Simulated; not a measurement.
Consider In3GaN4.

```yaml
crystal:
  lattice:
    - [6.97147, 0.00000, 0.00000]
    - [-3.48573, 6.03747, 0.00000]
    - [0.00000, 0.00000, 5.66810]
  atoms:
    - { symbol: In, position: [0.16961, 0.83039, 0.49908] }
    - { symbol: In, position: [0.66078, 0.83039, 0.49908] }
    - { symbol: In, position: [0.16961, 0.33922, 0.49908] }
    - { symbol: In, position: [0.83039, 0.66078, 0.99908] }
    - { symbol: In, position: [0.33922, 0.16961, 0.99908] }
    - { symbol: In, position: [0.83039, 0.16961, 0.99908] }
    - { symbol: Ga, position: [0.66667, 0.33333, 0.49938] }
    - { symbol: Ga, position: [0.33333, 0.66667, 0.99938] }
    - { symbol: N, position: [0.17696, 0.82304, 0.88577] }
    - { symbol: N, position: [0.64608, 0.82304, 0.88577] }
    - { symbol: N, position: [0.17696, 0.35392, 0.88577] }
    - { symbol: N, position: [0.66667, 0.33333, 0.84607] }
    - { symbol: N, position: [0.33333, 0.66667, 0.34607] }
    - { symbol: N, position: [0.82304, 0.64608, 0.38577] }
    - { symbol: N, position: [0.35392, 0.17696, 0.38577] }
    - { symbol: N, position: [0.82304, 0.17696, 0.38577] }
```

Space group P6₃mc; a structure from a database of computed crystals, not necessarily the ambient phase; computed pressure about −5 GPa in this cell.

All numbers below come from an electronic-structure code, DFT, r2SCAN, plane-wave PAW, default files, scalar-relativistic, frozen cores.

**What can the converged valence pseudo-density and electron localisation function tell about the bonding?**

Ga–N (1.97 Å): ρ at the midpoint is about 0.73 e/Å³; the ELF peaks at about 0.85 in the valence shell of N, 0.7 Å from its nucleus, and is about 0.45 at the midpoint.

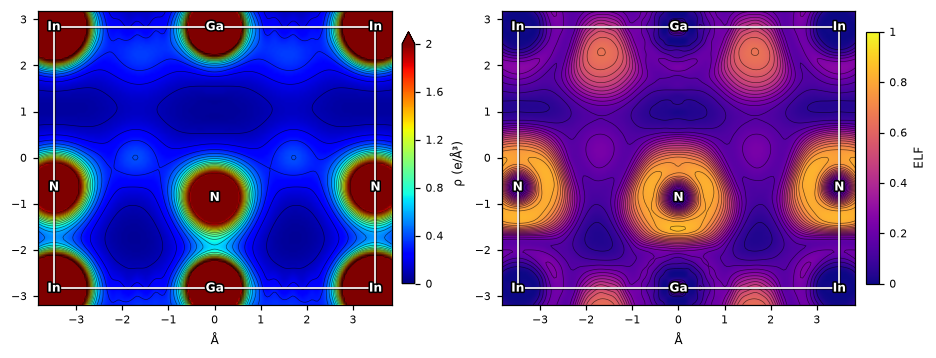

Computed valence pseudo-density and electron localisation function on the (100) plane of the conventional cell, in this order. 

The density is the valence pseudo-density of a PAW calculation; it isn't the true density close to the nuclei.

Timing: the run behind this (16 atoms in its input) took 40 s of wall time on one thread of AMD EPYC 9R45 (Zen 5), with a peak memory of 1.2 GiB. The command was `dft run input.yaml --threads 1 --pin off --max-ram 3072MiB --backend cpu --events-out ev --progress --plain --runs-dir out`. The host was shared with other jobs. The program was a development build.
